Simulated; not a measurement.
System: WS2.

```xyz
6
Lattice="-0.0210 0.0000 -5.7373 0.0000 -5.7378 0.0000 -3.8663 0.0000 0.0142" Properties=species:S:1:pos:R:3 pbc="T T T"
W     0.0000    0.0000    0.0000
W    -1.9437   -2.8689   -2.8616
S    -1.9501   -4.6242   -4.6164
S    -0.0146   -1.7554   -3.9824
S    -1.9373   -1.1135   -1.1067
S    -0.0064   -3.9824   -1.7549
```

Space group P4₂/mnm; a cell that goes back to a database of computed crystals (as listed there, or changed since), not necessarily the ambient phase; Hubbard U of 6.2 eV on W d only; spin-polarised.

Level of theory: DFT PBE+U, scalar-relativistic, plane waves, PAW.

What can the converged valence pseudo-density, electron localisation function and spin density tell about the bonding?

W–S (2.48 Å): ρ at the midpoint is about 0.52 e/Å³; the ELF peaks at about 0.90 in the valence shell of S, 0.8 Å from its nucleus, and is about 0.45 at the midpoint.
The largest spin moments sit on W: +1.8 μB (×2) in one cell of 6 atoms, with smaller moments on S (up to −0.27 μB): parallel moments on the main sites in this solution. The cell of the calculation (6 atoms) carries 4.0 μB of net spin moment.

Metal or insulator at this level of theory?

It has no gap at the Fermi level in this calculation; for some compounds with open d or f shells that is a failure of the functional, or of the magnetic order tried, and not a property.

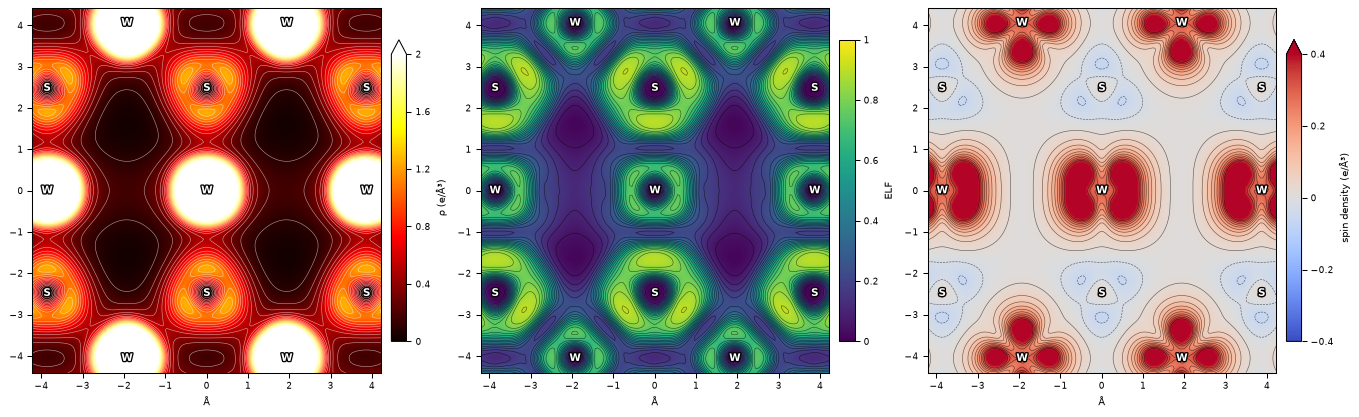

Computed valence pseudo-density, electron localisation function and spin density on the (110) plane of the conventional cell, in this order. 

In a PAW calculation such maps are meaningful between the atoms, not at the nuclei.

Run time: the PBE+U cell relaxation behind this (6 atoms in its input) needed 11 min of wall time on one thread of Intel Xeon at 2.7 GHz, with a peak memory of 2.5 GiB. Command: `dft run input.yaml --threads 1 --pin off --max-ram 2560MiB --backend cpu --events-out ev --progress --plain --runs-dir out`. The host was shared, and the program was a development build.
